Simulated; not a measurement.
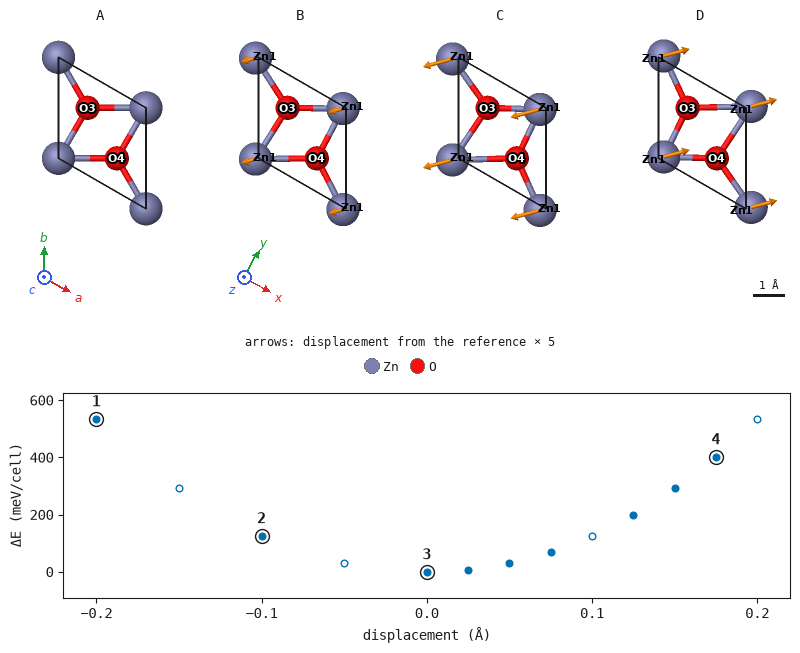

A scan of a crystal of ZnO (P6_3/mmc): the whole Zn sublattice is shifted rigidly, along Cartesian [1 1 0], all else fixed. The frames are shuffled; the numbered points of the plot belong to them. Hollow markers are points alike by symmetry, not computed again. Style: ball-and-stick. Shown: the cell of the calculation, along the c axis. Orange arrows: displacements from the reference.

Theory: DFT PBE+D3(BJ), scalar-relativistic, plane waves, PAW. Settings: plane-wave cutoff 420 eV; k-point mesh 12 × 12 × 6; occupations gaussian; smearing width 0.05 eV; no spin polarisation. Energies (free energies at the smearing named) are counted from the relaxed crystal.

> Which frame belongs to which numbered point?

Point 1 is frame C (the displacement −0.20 Å, 535 meV/cell); 2 is frame B (the displacement −0.10 Å, 126 meV/cell); 3 is frame A (the displacement 0.00 Å, 0 meV/cell); 4 is frame D (the displacement 0.175 Å, 403 meV/cell). The lowest computed point lies at the displacement 0.00 Å (0 meV/cell). A fit over the points gives a curvature at zero of about 25 eV/Å² per cell. The well is symmetric. At the highest point the shortest interatomic distance is 1.69 Å, against 1.89 Å in the reference. The distortion takes the space group from P6_3/mmc to Pm.

Run times: 9 of the runs behind this (PBE+D3(BJ) single point; inputs of 4 atoms) took 2.1 to 14 s of wall time each (median 12 s), on one thread of AMD EPYC 9R45 (Zen 5). Launch command: `dft run input.yaml --threads 1 --pin off --max-ram 2560MiB --backend cpu --events-out ev --progress --plain --runs-dir out`. The hosts were shared, and the program was a development build.
